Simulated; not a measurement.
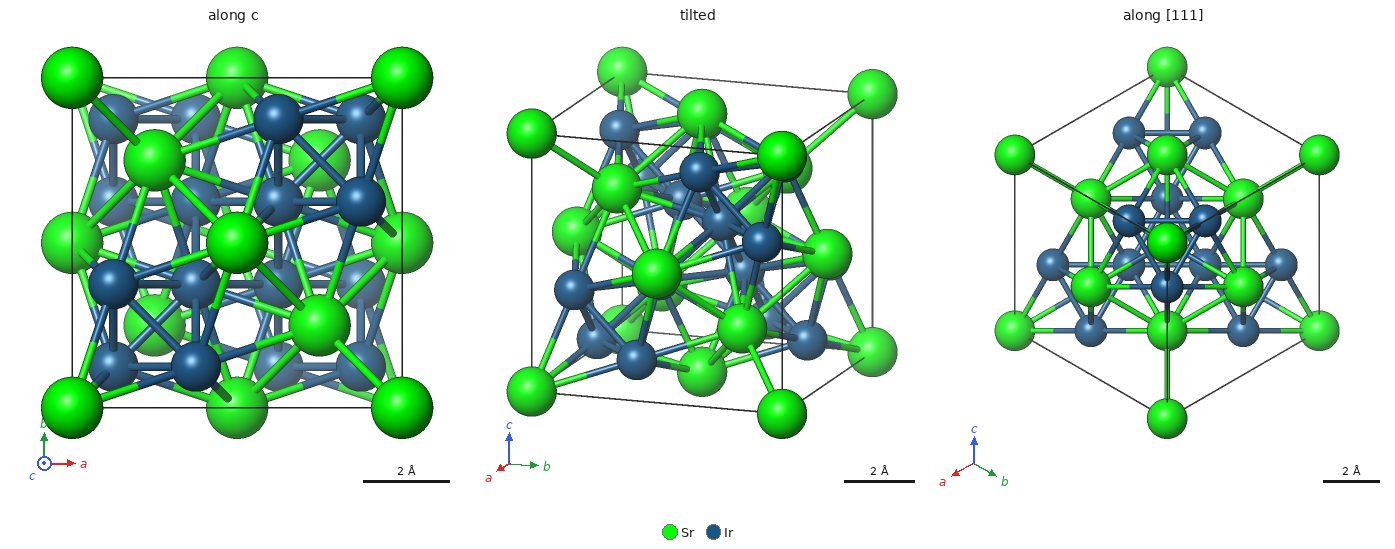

Ball-and-stick representation of a periodic structure, projected along the c axis, slightly off an axis and along [111]. The conventional unit cell is drawn as a box.

Q: Work out the formula from the picture.

A: SrIr₂. The cell holds 8 Sr, 16 Ir, counting shared atoms by their share.

Q: To which lattice type does it belong?

A: Face-centred cubic.

Q: Space group?

A: Fd-3m (No. 227), with Sr on 8a and Ir on 16d.

Q: Identify the structure type.

A: Cubic Laves phase (C15, MgCu₂ type).

Q: What kind of network do the bonds form?

A: The bonds build a three-dimensional framework.

It derives from a structure as deposited in the Crystallography Open Database. Earlier steps of the study, as a rule a relaxation of our own, may have changed the cell and positions, so they can lie some per cent off the listed ones. It went into a calculation with the program.

At this level of theory the run's own cell isn't at rest (stretched, at -7 GPa), so its distances can differ from those at equilibrium, the more so the softer the solid.

Timing: the LDA single point behind this (6 atoms in its input) took 3.4 s (wall time) on 2 threads of Intel Xeon at 2.5 GHz (Skylake/Cascade Lake), with a peak memory of 0.41 GiB. The host was shared, and the program was a development build.
